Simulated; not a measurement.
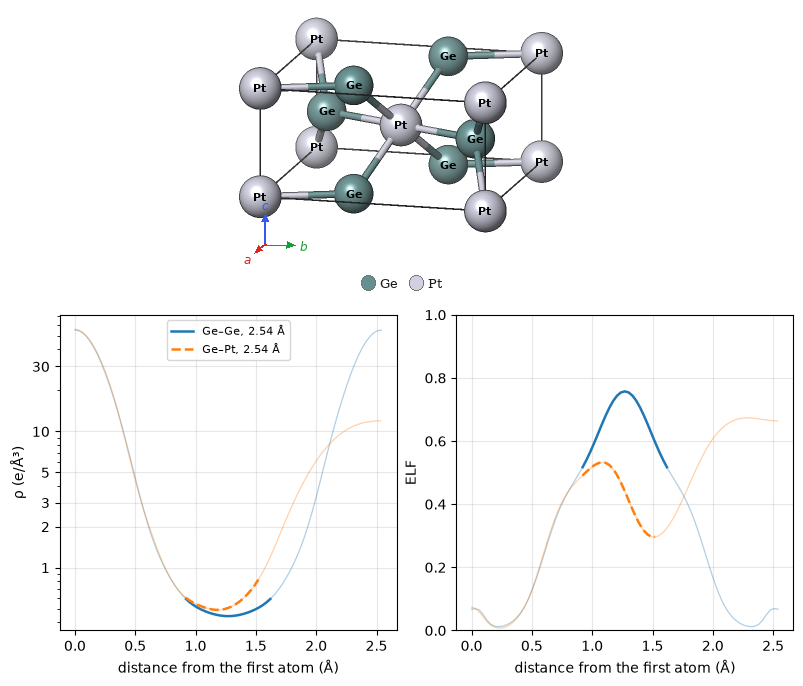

Figure. Ge₂Pt. Valence pseudo-density and ELF along straight lines between neighbouring atoms. Thin, pale parts lie inside the atomic spheres. The structure is drawn too.

Space group Pnnm.

The calculation used DFT PBE, scalar-relativistic, plane waves, PAW.

Core electrons are frozen (PAW), and the valence fields are smoothed inside the atomic spheres.

### What can be read from the curves?

Ge–Ge (2.54 Å): ρ at the midpoint is about 0.44 e/Å³; the ELF peaks at about 0.75 between the atoms.
Ge–Pt (2.54 Å): the density is about 0.5 e/Å³ at the midpoint; the ELF is about 0.45 at the midpoint.

The PBE cell relaxation behind this (6 atoms in its input) needed 38 s of wall time on 8 threads of Arm Neoverse V2, with a peak memory of 0.93 GiB. The host was shared, so the time is rough. The program was a development build.
